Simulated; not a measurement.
Consider AgAu.

```
Au Ag
1.0
     2.87578    0.00000    0.00000
    -1.43789    2.49050    0.00000
     0.00000    0.00000   14.00012
Au Ag
3 3
Cartesian
  0.0000 1.6603 2.3334
  0.0000 0.0000 7.0001
  1.4379 0.8302 11.6667
  0.0000 0.0000 0.0000
  1.4379 0.8302 4.6667
  0.0000 1.6603 9.3335
```

Space group R-3m; a structure from a database of computed crystals, not necessarily the ambient phase; computed pressure about 6 GPa in this cell.

Computed with an electronic-structure code, Kohn-Sham DFT of a periodic cell, r2SCAN, built-in PAW.

What will maps of the valence pseudo-density and electron localisation function show?

Au–Au (2.88 Å): ρ is about 0.28 e/Å³ halfway; the ELF is about 0.20 at the midpoint; no localised pair shows between them.
Ag–Ag (2.88 Å): the density is about 0.21 e/Å³ at the midpoint; the ELF is about 0.15 at the midpoint; no shared electron pair shows on this line.

Metal or insulator at this level of theory?

It has no gap at the Fermi level in this calculation.

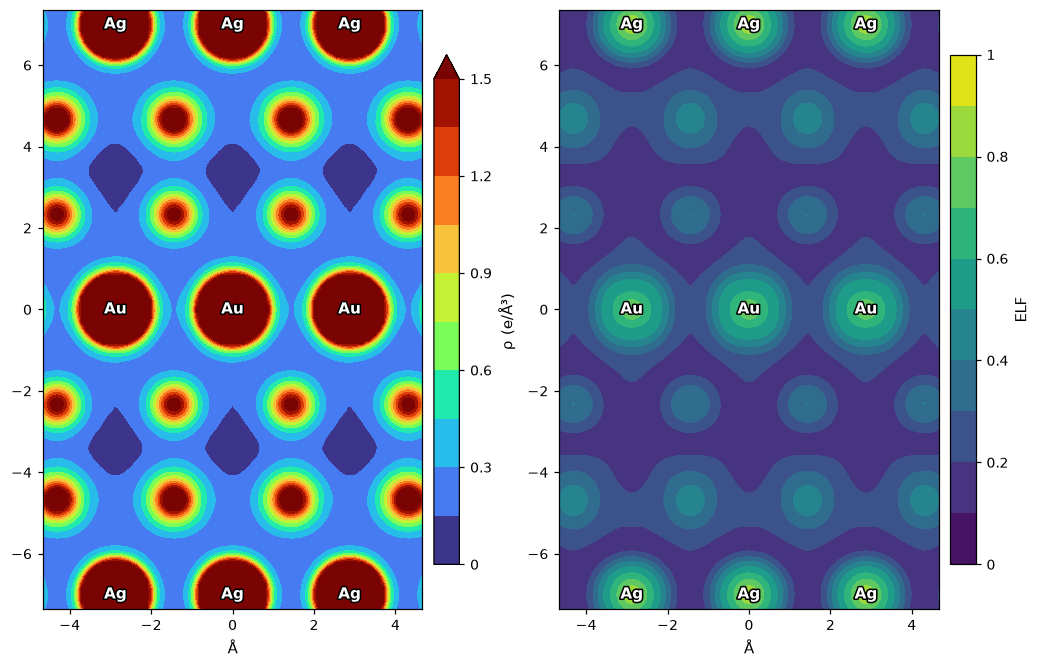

Computed valence pseudo-density and electron localisation function on the (100) plane of the conventional cell, in this order. Atoms just off the plane (Au, 0.8 Å away and Ag, 0.8 Å away) can leave unmarked features too.

The r2SCAN single point behind this (2 atoms in its input) took 13 s of wall time on 2 threads of AMD EPYC 7R43 (Zen 3), with a peak memory of 0.55 GiB. The command was `dft run input.yaml --threads 2 --pin off --max-ram 5632MiB --backend cpu --events-out ev --progress --plain --runs-dir out`. The host was shared with other jobs. The program was a development build.
